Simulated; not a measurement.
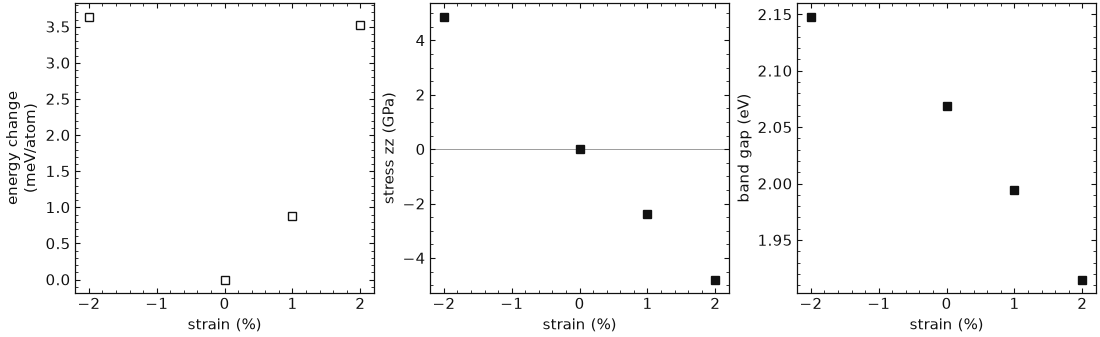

The picture above shows the energy change, stress zz and band gap against strain for SnO₂, space group Pbcn (No. 60).

Cell as given: a = 4.732 Å, b = 5.743 Å, c = 5.238 Å, α = 90.00°, β = 90.00°, γ = 90.00°; 12 atoms.

Computed with an electronic-structure code: energy, stress and cell of a relaxed crystal along a series of strains, atoms and what the cell freedom names relaxed within the symmetry; stress is positive in compression; plane waves with PAW datasets, Γ-centred k mesh; energies extrapolated to zero smearing. Level: r2SCAN, no spin polarisation.

- wave cutoff: 500 eV
- k mesh: 6×6×6
- occupations: Gaussian
- smearing width: 0.02 eV
- strain kind: uniaxial along c
- cell freedom: lengths a and b free, angles held

The point at strain −1 % is left out of the plot. What does the calculation give there?

```csv
strain (%),energy change (meV/atom),stress zz (GPa),band gap (eV)
-1,0.91,2.43,2.122
```

Wall-clock times with 12 atoms in the input: r2SCAN single point, 55 s; r2SCAN cell relaxation (4 runs), 5.6 to 6.2 min each. They ran on 2 threads of Intel Xeon at 2.5 GHz (Skylake/Cascade Lake). Each time covers all that its run computed. The hosts were shared, so the times are rough. The program was a development build.
